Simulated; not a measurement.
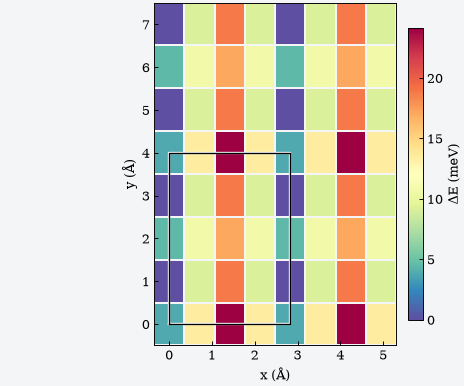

Energy landscape of CO on a W(110) slab cut from the Fm-3m phase, its upper half relaxed before the scan (16 atoms of substrate and one adsorbate in a 2 × 2 cell). CO (O end down) is moved over the surface cell at a fixed height above a rigid substrate; the origin of the map has the adsorbate above W13; the height is held at 3.10 Å. Places are given modulo a cell vector. The map is drawn in real space over the plane of the surface. Grid: 4 × 4 points; 9 points were computed and 7 follow by symmetry. Places are given in fractions of the 1 × 1 surface cell. All energies are given in meV relative to the lowest grid point. At a fixed height the lowest place need not be the adsorption site. The runs have no spin polarisation; a magnetic state may lie lower. Level of theory: DFT PBE+D3(BJ), scalar-relativistic, plane waves, PAW. Settings: cutoff 420 eV, k-mesh 5×4×1, gaussian smearing 0.1 eV, no spin polarisation.

Drawn: one coloured cell a grid point, the outline of one cell of the 2 × 2 shown. 

Describe this landscape.

The lowest grid point is at (0/4, 1/4) of the cell vectors. The same energy is found at (0/4, 3/4) of the cell vectors. The highest grid point, a bridge site between two W atoms, (2/4, 0/4) of the cell vectors, lies 24.1 meV above the lowest.

Each point was launched as `dft run input.yaml --threads 4 --pin off --max-ram 12288MiB --backend cpu --events-out ev --progress --plain --runs-dir out`. Time for the 9 points that were run: 19 min on 4 threads of Arm Neoverse N1, on a shared host.

PAW datasets: the set soft_1.
